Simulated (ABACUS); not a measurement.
System: rocksalt LiBr, space group Fm-3m, 2 atoms in the primitive cell. The cell is scaled uniformly. Computed with ABACUS: PBEsol, PseudoDojo NC SR 0.4.1 PBEsol standard, no spin polarisation, no spin-orbit coupling, 6×6×6 k mesh, 1007 eV cutoff, Fermi-Dirac smearing of 0.05 eV.

At 21.23 Å³/atom the lowest conduction levels at the points plotted lie 4.68 eV (Γ), 5.46 eV (L) and 6.13 eV (X) above the valence top at Γ.

> How does each level move from 19.56 Å³/atom to 22.06 Å³/atom?

Γ falls by 0.51 eV, L falls by 0.05 eV and X falls by 0.18 eV. Straight lines against ln V have slopes of −4.3 eV at Γ, −0.5 eV at L and −1.4 eV at X. The lowest is the one at Γ, over the whole range, so among these points the gap stays direct.

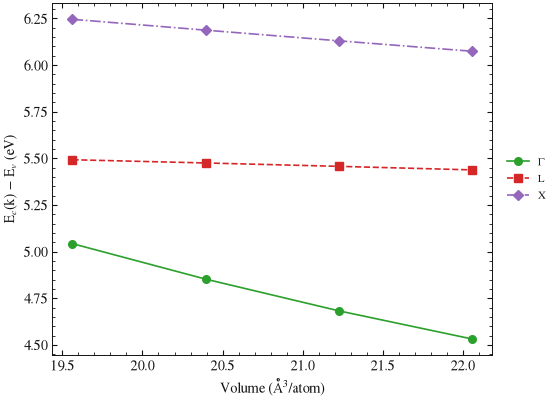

Lowest conduction level at each named k point, counted from the valence-band top at Γ.

| volume | Γ (eV) | L (eV) | X (eV) | pressure (GPa) |
| --- | --- | --- | --- | --- |
| 19.56 Å³/atom | 5.04 | 5.49 | 6.25 | 0.3 |
| 20.40 Å³/atom | 4.85 | 5.48 | 6.19 | −0.8 |
| 21.23 Å³/atom | 4.68 | 5.46 | 6.13 | −1.7 |
| 22.06 Å³/atom | 4.53 | 5.44 | 6.07 | −2.5 |

Spin-orbit coupling is left out, which matters for Br. LDA, GGA and most meta-GGA functionals understate gaps.

Run times: 4 timed runs behind this (PBEsol equation of state; inputs of 2 atoms) took 3.7 to 5.5 s of wall time each, on 4 MPI ranks of AMD EPYC 7R43 (Zen 3). The hosts were shared with other jobs.
